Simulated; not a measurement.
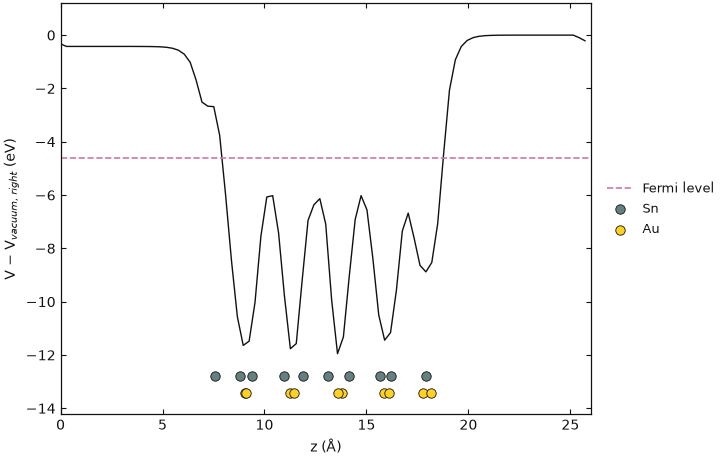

Plane-averaged electrostatic potential energy of an electron across the slab; circles at the bottom mark the heights of the atoms (positions after relaxation).

The material is a (102) slab cut from SnAu (P6_3/mmc), ended by Au above and Sn below, 20 atoms in the cell; a = 4.41 Å, b = 9.52 Å, c = 26.01 Å, α = 90.00°, β = 90.00°, γ = 90.00°.

DFT PBE, scalar-relativistic, plane waves, PAW, no spin polarisation, 8×4×1 k mesh, 420 eV cutoff, Gaussian smearing of 0.1 eV.

Question: Read off the work function of each face.

Answer: The work function is 4.61 eV at the right face and 4.18 eV at the left.

Question: Do the two faces differ, and what does that say about the slab's dipole?

Answer: The vacuum level is 0.42 eV higher at the right than at the left, so the slab carries a dipole along its normal; the ramp in the vacuum, at or near the edge of the plot, is the dipole correction that keeps each side flat.

Question: How thick are slab and vacuum?

Answer: The outermost atoms are 10.6 Å apart, which leaves 15.4 Å of vacuum in a cell 26.0 Å high.

Spin-orbit coupling is left out, which matters for Au.

The PBE relaxation behind this (20 atoms in its input) took 14 min on 4 threads of Intel Xeon Platinum 8488C (Sapphire Rapids), with a peak memory of 5.1 GiB. The command was `dft run input.yaml --threads 4 --pin off --max-ram 10240MiB --backend cpu --events-out ev --progress --plain --runs-dir out`. The host was shared, so the time is rough. The program was a development build.
